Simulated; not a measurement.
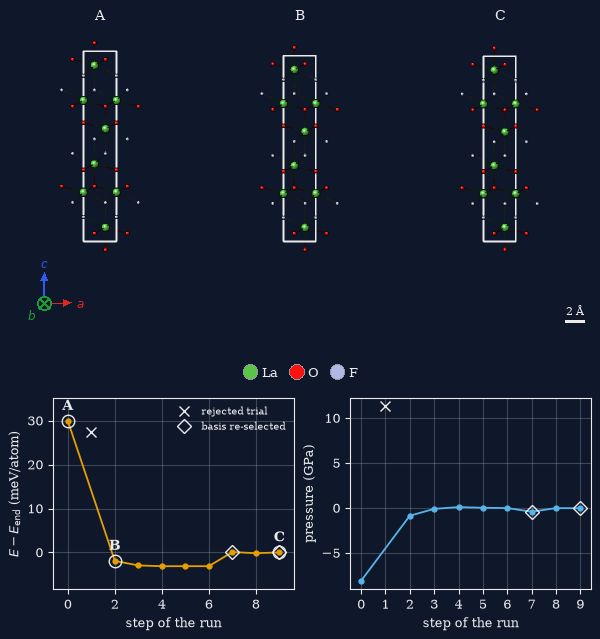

Frames of a relaxation of a crystal of LaOF (built on the measured structure type), marked on the history of the run. A ball-and-stick model of the conventional cell (3 times the calculation's cell), seen along the b axis. Lengths and directions refer to the drawn axes.

These are results of DFT, LDA, plane waves, PAW, not measurements.

Input file:
```yaml
crystal:
  lattice:
    - [2.0327533148, 1.1736106735, 6.7919571418]
    - [-2.0327533148, 1.1736106735, 6.7919571418]
    - [0.0, -2.347221347, 6.7919571418]
  atoms:
    - { symbol: La, position: [0.2587513676, 0.2587513676, 0.2587513676] }
    - { symbol: La, position: [0.7412486324, 0.7412486324, 0.7412486324] }
    - { symbol: O, position: [0.3766397544, 0.3766397544, 0.3766397544] }
    - { symbol: O, position: [0.6233602456, 0.6233602456, 0.6233602456] }
    - { symbol: F, position: [0.1287101276, 0.1287101276, 0.1287101276] }
    - { symbol: F, position: [0.8712898724, 0.8712898724, 0.8712898724] }
kpoints:
  mp_grid: { grid: [6, 6, 6] }
hamiltonian:
  xc: lda
scf:
  occupations: { method: fermi_dirac, width: 0.02 }
relax:
  f_tol: 0.005
  cell: {}
```

Run as
```bash
dft run input.yaml --threads 2 --pin off --max-ram 29491MiB --backend cpu --events-out ev --progress --plain --runs-dir out
```

**What happens along the run?**

The energy falls by 29.9 meV per atom in 6 accepted moves (9 points after the start). The largest force component goes from 0.064 to 0.0017 eV/Å. Pressure: −8.08 GPa at the start and −0.02 GPa at the end. The line search rejected the trial step at point 1 of the run, counted from 0. At 2 points the geometry stayed and the basis and grid were re-selected for the new cell (energy shift of 3.2 meV per atom at most each time). The largest moves relative to the cell, 0.022 Å, are those of La1 and La2. La1 goes along −c. By element the largest moves are La 0.022 Å, O 0.012 Å, F 0.011 Å. The drawn cell changes as follows: a = b 4.066 → 3.977 Å (−2.2 %), c 20.376 → 19.830 Å (−2.7 %); the volume changes by −6.9 %. Some distances before and after: La1–F5 2.650 → 2.546 Å, La1–F6 2.593 → 2.530 Å, La1–O4 2.432 → 2.381 Å, La1–O3 2.402 → 2.371 Å. The space group stays R-3m (No. 166). Energy changes below include the shifts from bases selected anew. From step 0 to 2: volume −5.9 %, energy −31.9 meV per atom. From step 2 to 9: volume −1.1 %, energy +1.9 meV per atom.

```
step  E − E(0), meV/atom  largest force component, eV/Å  pressure, GPa  volume, Å³/atom                      note
   0                0.00                         0.0643          -8.08           16.203                          
   1               -2.51                         0.1999          11.29           14.101                  rejected
   2              -31.85                         0.1778          -0.86           15.250                          
   3              -32.88                         0.0741          -0.10           15.145                          
   4              -33.06                         0.0284           0.10           15.127                          
   5              -33.05                         0.0153           0.03           15.133                          
   6              -33.05                         0.0044           0.00           15.134                          
   7              -29.83                         0.0041          -0.41           15.134  same geometry, new basis
   8              -30.09                         0.0017          -0.01           15.089                          
   9              -29.92                         0.0017          -0.02           15.089  same geometry, new basis
```

The LDA relaxation behind this (6 atoms in its input) took 19 s (wall time) on 2 threads of AMD EPYC 7R13 (Zen 3), with a peak memory of 0.56 GiB. The host was shared with other jobs. The program was a development build.
